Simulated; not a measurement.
```
Al
1.0
     3.18244    0.00000    0.00000
     0.00000    3.18244    0.00000
     0.00000    0.00000    3.18244
Al
2
Direct
  0.00000 0.00000 0.00000
  0.50000 0.50000 0.50000
```

Space group Im-3m; a structure from a database of computed crystals, not necessarily the ambient phase; computed without spin polarisation.

These are results of DFT, r2SCAN, PAW with the program's default frozen-core files, scalar-relativistic, not measurements.

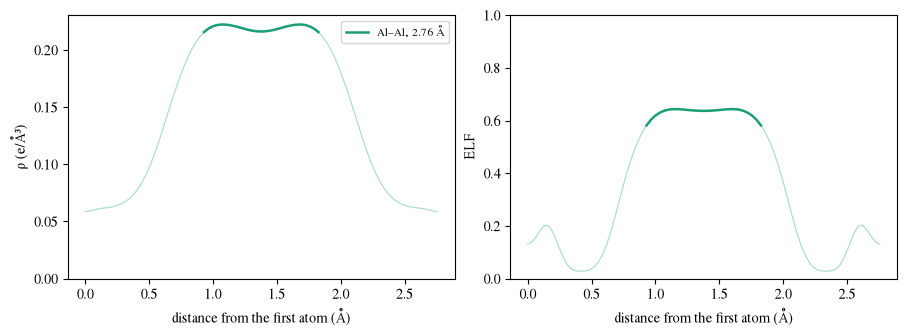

Al. Valence electron density and ELF along straight lines between neighbouring atoms. Thin, pale parts lie inside the atomic spheres.

The density is the valence pseudo-density of a PAW calculation; it isn't the true density close to the nuclei.

Question: What can be read from the curves?

Answer: Al–Al (2.76 Å): ρ is about 0.22 e/Å³ halfway; the ELF peaks at about 0.65 between the atoms.

Time and hardware: the run behind this took 16 s of wall time on one thread (processor not recorded). Command: `dft run input.yaml --threads 1 --pin off --max-ram 2048MiB --backend cpu --events-out ev --progress --plain --runs-dir out`. The program was a development build.
